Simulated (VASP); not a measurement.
Input file:

```
SYSTEM = WS2
  ALGO = Fast
  DIPOL = 0.5 0.5 0.500
  EDIFF = 1E-6
  ENCUT = 520
  GGA = PE
  IDIPOL = 3
  ISIF = 2
  ISMEAR = 0
  IVDW = 12
  LASPH = .TRUE.
  LCHARG = .TRUE.
  LDIPOL = .TRUE.
  LELF = .TRUE.
  LREAL = .FALSE.
  LVACPOTAV = .TRUE.
  LVHAR = .TRUE.
  LWAVE = .FALSE.
  NBANDS = 35
  NELM = 100
  PREC = Accurate
  SIGMA = 0.02
```

Launched as:

```sh
cat potpaw_PBE.64/S/POTCAR potpaw_PBE.64/W_sv/POTCAR > POTCAR
mpirun -np 1 vasp_std > vasp.out
```

The calculation used Kohn-Sham DFT of a periodic cell, PBE with D3(BJ), VASP PAW PBE potentials, recommended (VASP 6.6.1).

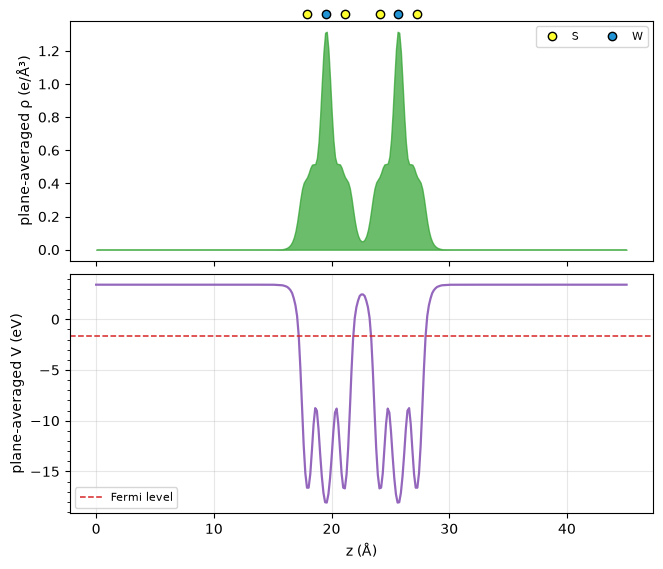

WS$_{2}$ (slab). Plane average of the electrostatic potential (local pseudopotential plus Hartree) felt by an electron and of the valence electron density across the slab. Circles mark the heights of the atoms.

> How far above the Fermi level of the calculation is the vacuum level?

5.1 eV. The slab has a gap, so where the Fermi level lies in it, or at its edge, is a convention, and this isn't a work function in the metallic sense.

> How thick is the slab, and how wide the vacuum?

The outermost nuclei are 9.3 Å apart, in 6 atomic planes; the rest of the cell's height, 35.9 Å, is vacuum.

Timing: the PBE+D3(BJ) single point behind this (6 atoms in its input) took 7.4 min of wall time on one MPI rank of Intel Xeon Platinum 8488C (Sapphire Rapids). The host was shared with other jobs.
